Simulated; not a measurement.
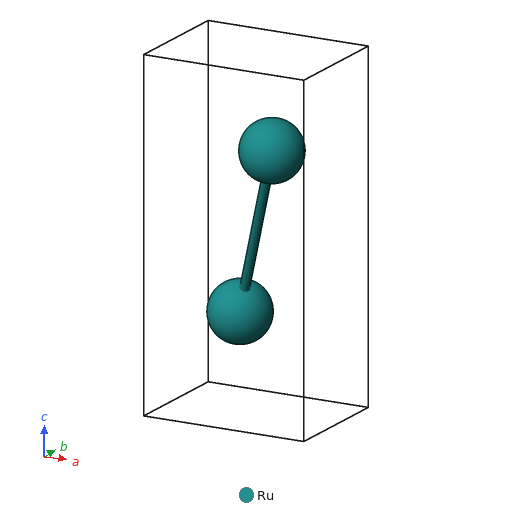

System: Ru, space group P6_3/mmc (No. 194). The picture shows the cell.

Structure:
```
CELL_PARAMETERS angstrom
2.68948 0.00000 0.00000
-1.34474 2.32916 0.00000
0.00000 0.00000 4.25194
ATOMIC_POSITIONS crystal
Ru 0.33333 0.66667 0.25000
Ru 0.66667 0.33333 0.75000
```

One of the inputs:
```
crystal:
  lattice:
    - [2.6894812013, 0.0, 0.0]
    - [-1.3447406006, 2.3291590433, 0.0]
    - [0.0, 0.0, 4.2519430485]
  atoms:
    - { symbol: Ru, position: [0.3333333333, 0.6666666667, 0.25] }
    - { symbol: Ru, position: [0.6666666667, 0.3333333333, 0.75] }
basis:
  ecutwfc: 420
kpoints:
  mp_grid: { grid: [24, 24, 12] }
hamiltonian:
  xc: pbesol
scf:
  occupations: { method: gaussian, width: 0.1 }
output:
  forces: true
  stress: true
  eigenvalues: true
```

Command:
```bash
dft run input.yaml --threads 1 --pin off --max-ram 2560MiB --backend cpu --events-out ev --progress --plain --runs-dir out
```

Calculation: energy, stress and cell of a relaxed crystal along a series of strains, atoms and what the cell freedom names relaxed within the symmetry; stress is positive in compression; plane waves with PAW datasets, Γ-centred k mesh; energies extrapolated to zero smearing. Level: PBEsol, no spin polarisation.

| setting | value |
| --- | --- |
| wave cutoff | 420 eV |
| k mesh | 24×24×12 |
| occupations | Gaussian |
| smearing width | 0.1 eV |
| strain kind | stretch along c with a and b held |
| cell freedom | cell held, only c stretched |

Describe the result: the energy change, stress zz and c/a against strain. The strain takes the values −3, −2, −1, 0, 1, 2, 3 %.

The energy rises on both sides of the starting structure, which is therefore the lowest of these points. The energy change is 26.29 meV/atom at strain −3 % and 25.69 meV/atom at 3 %; the lowest computed point is at strain 0 % (0.00 meV/atom), and no other minimum shows. The stress zz falls from 22.85 GPa at strain −3 % to −19.14 GPa at 3 %, and changes sign near 0 %. The c/a rises from 1.5335 at strain −3 % to 1.6284 at 3 %. The solid is metallic at every point.

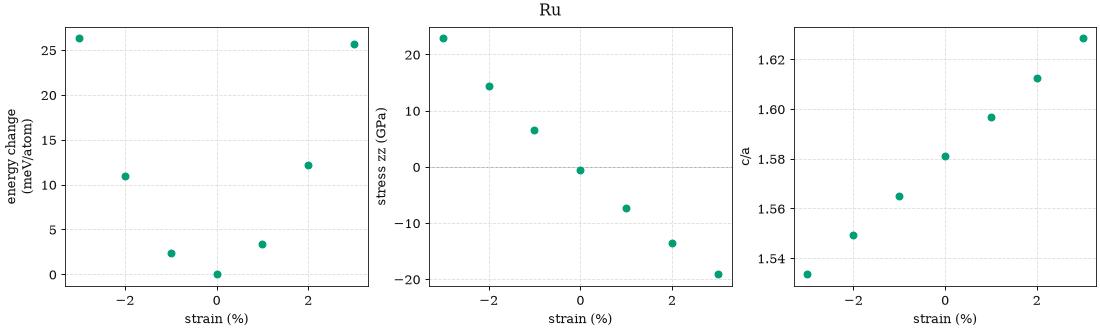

Keep in mind: given cell holds a small stress on this mesh.

Time and hardware: 7 timed runs behind this (PBEsol single point; inputs of 2 atoms) took 9.5 to 10 s of wall time each (median 9.9 s), on one thread of Arm Neoverse V1. The hosts were shared, and the program was a development build.
